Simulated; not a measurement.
# Fermi surface of RuN (F-43m)

The calculation's input:

```yaml
crystal:
  lattice:
    - [0.0, 2.282137, 2.282137]
    - [2.282137, 0.0, 2.282137]
    - [2.282137, 2.282137, 0.0]
  atoms:
    - { symbol: Ru, position: [0.0, 0.0, 0.0] }
    - { symbol: "N", position: [0.25, 0.25, 0.25] }
basis:
  ecutwfc: 420
kpoints:
  mp_grid: { grid: [16, 16, 16] }
hamiltonian:
  xc: lda
scf:
  occupations: { method: gaussian, width: 0.05 }
output:
  forces: true
  eigenvalues: true
  eigenstates:
    nscf_kmesh: { grid: [34, 34, 34] }
    top_band: c6
    de_dk: true
    localisation: true
  stress: true
checkpoint:
  write: ck
  compress: false
  write_wavefunctions: false
  write_every: 100000
```

Launched as:

```sh
dft run input.yaml --threads 1 --pin off --max-ram 3072MiB --backend cpu --events-out ev --progress --plain --runs-dir out
```

Method: DFT LDA, scalar-relativistic, plane waves, PAW; levels and slopes on a dense k mesh at the converged density. No spin polarisation. Mesh 34×34×34, interpolated with the band slopes. Cell and positions as given, without relaxation (residual pressure −17 GPa). Sheets, masses and frequencies are those of this strained cell. The cell comes from a database of computed structures, not from a measurement.

### 1. The sheets

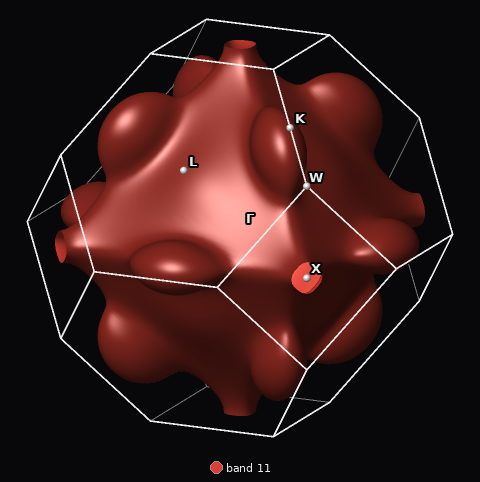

The figure shows the computed Fermi surface of this crystal. One band crosses. The brighter face of a sheet looks towards empty states.

> Summarise the topology of this Fermi surface.

One band crosses the Fermi level; this is a three-dimensional metal.

Band 11: a sheet that is open in all directions, neither an electron nor a hole pocket (the band is filled at L and empty at Γ and X).

> How large are the density of states and the plasma frequency?

The density of states at the Fermi level is 1.2 states/eV per primitive cell. The intraband plasma frequency is 5.7 eV in all directions.

### 2. Weight on the atoms

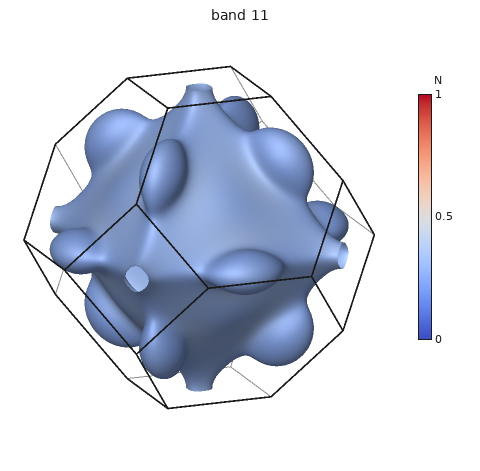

Fermi surface of this crystal, coloured by the weight of the states on N (Voronoi cells).

> On which elements do the states at the Fermi level lie?

Band 11: Ru (71 %) and N (29 %).

### 3. Nesting

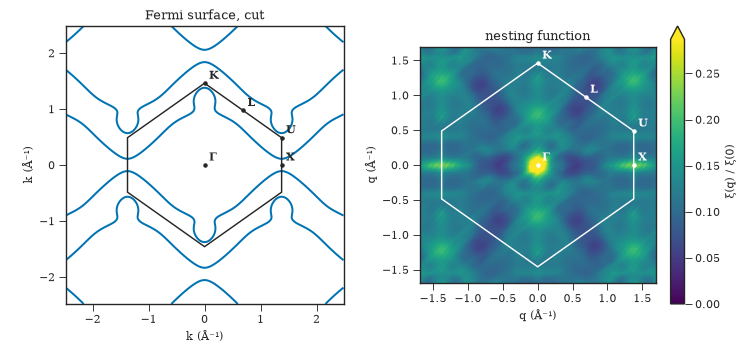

This crystal: a cut of the Fermi surface and the nesting function ξ(q) = Σ δ(ε_k) δ(ε_k+q) over all sheets (each δ a Gaussian as wide as the level changes between mesh points, at least 0.03 eV; heights depend on it), both in the plane through Γ, X and L.

> Where is the strongest nesting away from q = 0?

The highest maximum lies at X, at q = (0.00, −0.50, −0.50) in units of the primitive reciprocal vectors. It reaches 0.26 of the value at q = 0, against a mean of 0.11. A peak of ξ alone doesn't prove an instability there.

### 4. Speeds

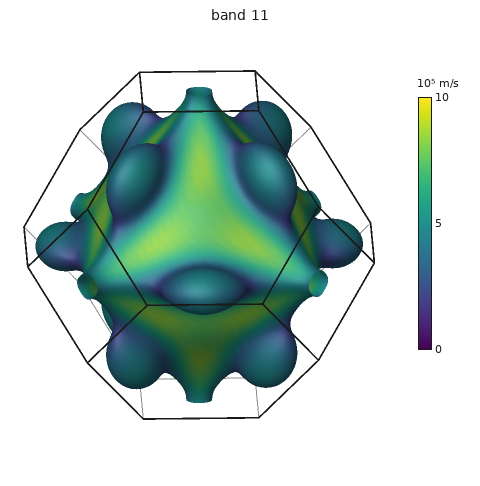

Fermi surface of this crystal, coloured by the Fermi speed.

> Give the range and mean of the Fermi speed for each band.

Band 11: 2.5 to 8.3 × 10⁵ m/s over most of the sheet, 4.7 × 10⁵ m/s on average over states.

### 5. Cuts and bands

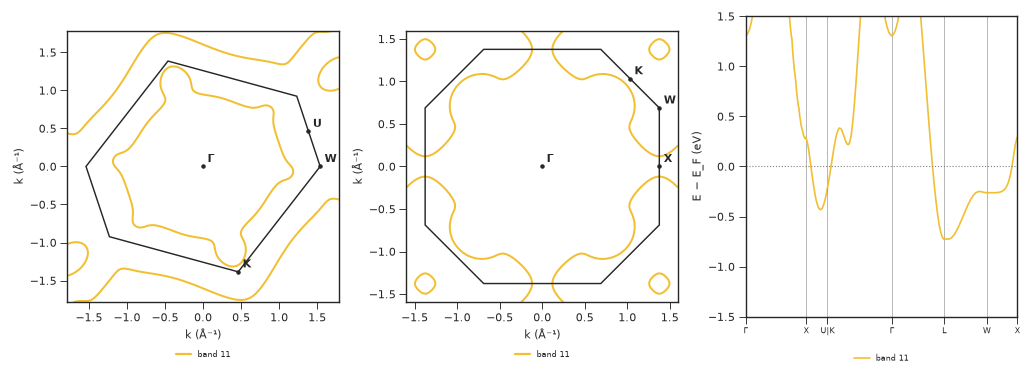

This crystal: cuts through the Fermi surface in the plane through Γ, W and U and the plane through Γ, X and W, and the bands that cross the Fermi level.

> For each band, read its level at the labelled points (eV from the Fermi level).

```json
{"band": "band 11", "Γ": "+1.30", "X": "+0.29", "L": "−0.73"}
```

Negative values are filled states.

Spin-orbit coupling is left out; with Ru it can split, shift or remove sheets. Necks and pockets thinner than about two mesh steps aren't resolved, so separate pockets may in truth be joined.

The run (self-consistency and the dense mesh) took 41 s on 1 thread of Arm Neoverse V1, with other jobs on the host, peak memory 0.45 GiB.
